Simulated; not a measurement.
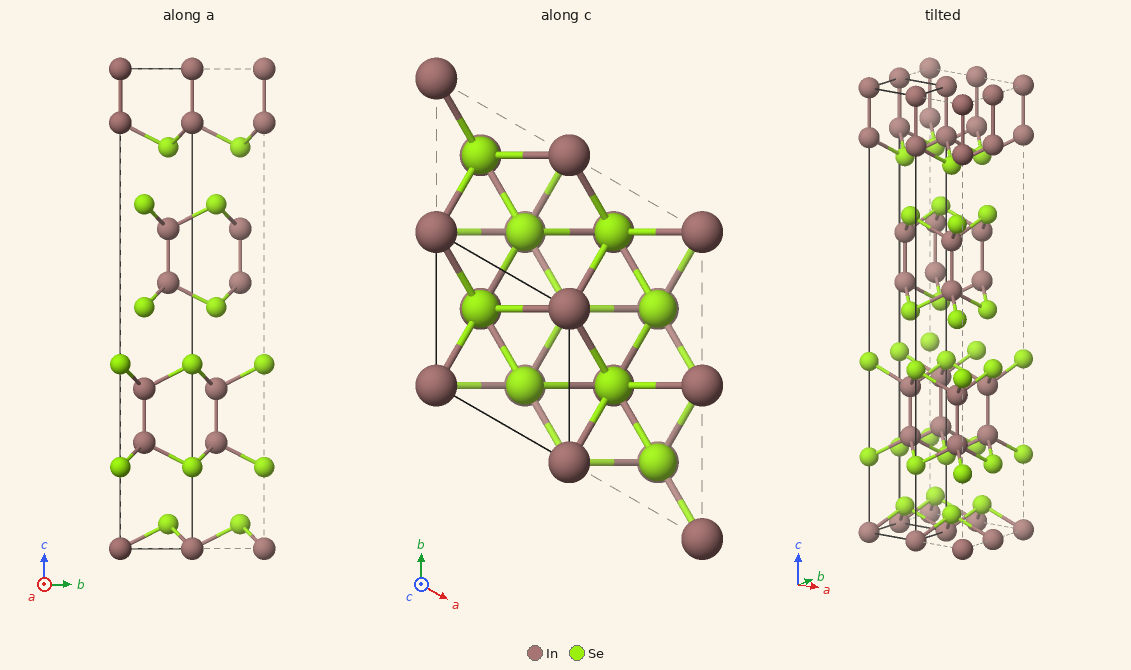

An orthographic ball-and-stick view of the structure, along the a axis, along the c axis and slightly off an axis. Shown are 2×2×1 repeats of the conventional unit cell, one of them outlined in solid lines.

In words:

- The structure is one of InSe.
- It belongs to space group R3m (No. 160) and has a rhombohedral (trigonal R) lattice.
- Content of the cell: 6 In, 6 Se (Z = 6).
- Each In atom has three Se and one In in a distorted tetrahedral arrangement around it. The coordination shell of Se holds three In in a trigonal pyramidal arrangement.
- The bonds build InSe layers parallel to (001).

It goes back to an entry, possibly a prediction, of the Crystallography Open Database. The cell was then strained or its atoms displaced on purpose. It was run through an electronic-structure code as a DFT input.

At this level of theory the cell isn't at rest (stretched, at -5 GPa and force components up to 0.9 eV/Å), so its distances can differ from those at equilibrium, the more so the softer the solid.

Timing: the r2SCAN single point behind this (4 atoms in its input) took 89 s (wall time) on one thread of Intel Xeon 6975P-C (Granite Rapids), with a peak memory of 1.3 GiB. The host was shared, so the time is rough. The program was a development build.
